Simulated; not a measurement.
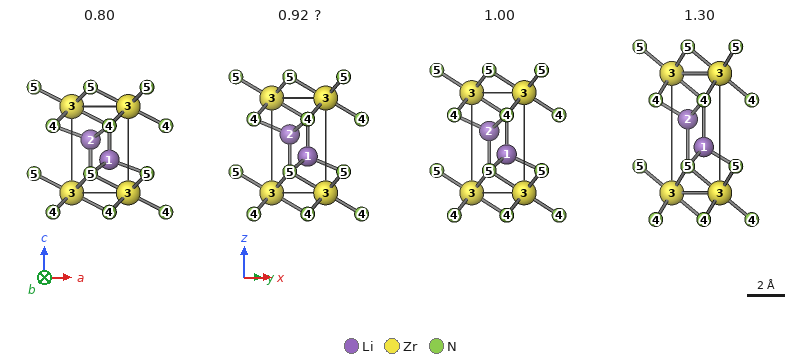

Solid Li₂ZrN₂ (P-3m1): the ratio of the cell's length along z to its lengths across, counted as 1 for the reference, is changed at fixed volume (a c/a path), with the atoms kept at their fractional coordinates. x, y and z are the Cartesian axes of the input. Style: ball-and-stick. Shown: the cell of the calculation, along the b axis.

These are results of an electronic-structure code, DFT LDA, scalar-relativistic, plane waves, PAW, not measurements. Set-up: plane-wave cutoff 420 eV; k-point mesh 12 × 12 × 6; occupations gaussian; smearing width 0.05 eV; no spin polarisation. Energies (free energies at the smearing named) are counted from the cell as listed in its source, which wasn't relaxed.

```csv
axial ratio over its reference value,energy change (meV/atom)
0.80,214
0.85,119
0.92,?
0.96,9
1.00,0
1.05,9
1.10,41
1.20,163
1.30,353
```

Fill in the missing row.

Answer. A straight line between the two neighbours gives 49 meV/atom. A cubic through the four nearest rows (0.80, 0.85, 0.96, 1.00) gives, with Lagrange weights, (−0.1400)(214) + (0.4655)(119) + (0.9545)(9) + (−0.2800)(0) = 34 meV/atom. The calculation gives 34 meV/atom, so the cubic is right to the digits shown and the straight line 15 meV/atom too high, as the curve bends upwards here.

The whole profile:

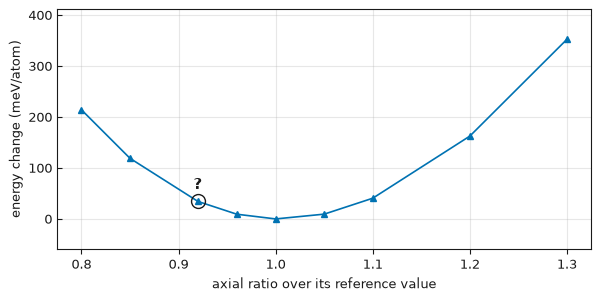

Run times: 9 of the runs behind this (LDA single point; inputs of 5 atoms) took 2.9 to 4.3 s of wall time each (median 3 s), on one thread (processor not recorded). The program was a development build.
